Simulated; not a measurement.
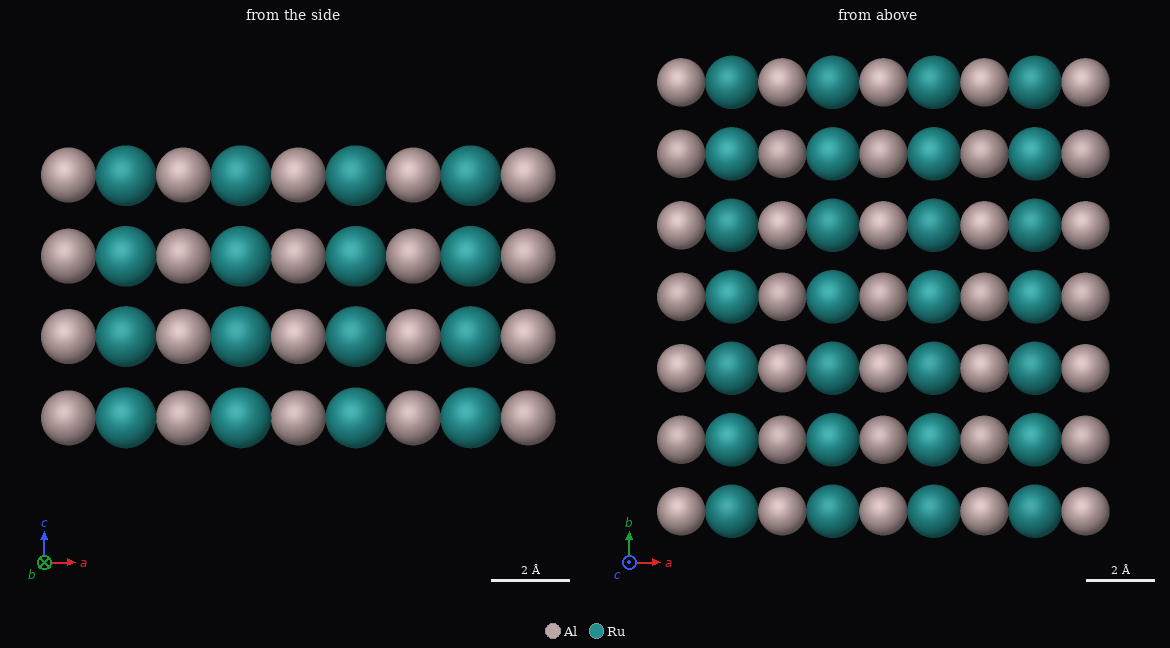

A spheres-only picture of a periodic slab, seen from the side and from above. The surface normal points up in side views; the vacuum is left out. 4×3 cells are drawn in the plane, with atoms at the edges repeated.

The cell holds 4 Al, 4 Ru. The slab was cut from bulk AlRu (Pm-3m).

Name the terminations.

Answer. The top face ends in Al and Ru, the bottom face in Al and Ru. The two faces are alike.

What is its extent along the surface normal?

Answer. About 6 Å from the lowest to the highest atom.

State the number of planes and their content from above.

Answer. Four planes: AlRu / AlRu / AlRu / AlRu.

On which plane does the slab lie?

Answer. (1 1 0).

Level of theory and settings: unnamed code, DFT PBEsol, scalar-relativistic, plane waves, PAW, a basis cut at 420 eV, a 10×7×1 sampling of the Brillouin zone, Gaussian smearing of 0.1 eV, no spin polarisation.

Work functions?

Answer. 4.78 eV on both faces.

Origin of the cell: a structure based on an entry of the Crystallography Open Database, from which, or from its relaxed cell, a slab was cut. The atoms were relaxed in a fixed cell with DFT PBEsol, scalar-relativistic, plane waves, PAW, but for four held in place.

A run of the PBEsol relaxation behind this (8 atoms in its input) took 1.9 min of wall time on one thread of AMD EPYC 7R43 (Zen 3), with a peak memory of 0.63 GiB. Command: `dft run input.yaml --threads 1 --pin off --max-ram 2560MiB --backend cpu --events-out ev --progress --plain --runs-dir out`. The host was shared with other jobs. The program was a development build.
